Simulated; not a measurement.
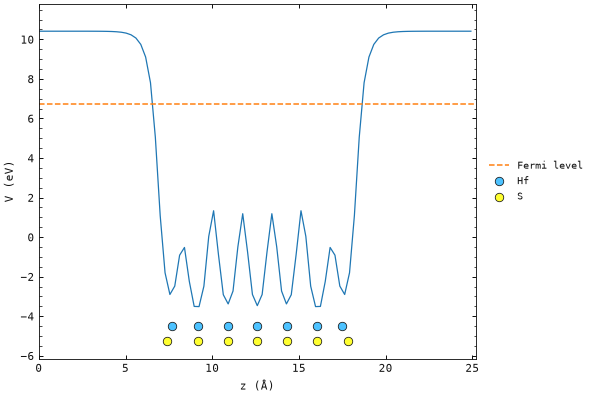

Plane-averaged electrostatic potential energy of an electron across the slab; circles at the bottom mark the heights of the atoms (positions after relaxation).

System: a (110) slab cut from HfS (P-6m2), ended by HfS planes, 14 atoms in the cell.

Computed with an electronic-structure code: DFT PBE, scalar-relativistic, plane waves, PAW, no spin polarisation, 10×6×1 k mesh, 420 eV cutoff, Gaussian smearing of 0.1 eV.

Q: What is the work function?

A: The work function is 3.66 eV, the same on both faces. The two vacuum levels agree, so the slab has no net dipole along its normal.

Q: How thick are slab and vacuum?

A: The outermost atoms are 10.4 Å apart, which leaves 14.8 Å of vacuum in a cell 25.2 Å high.

Spin-orbit coupling is left out, which matters for Hf.

The PBE relaxation behind this (14 atoms in its input) took 8.4 min of wall time on one thread of Intel Xeon 6975P-C (Granite Rapids), with a peak memory of 1.6 GiB. The host was shared with other jobs. The program was a development build.
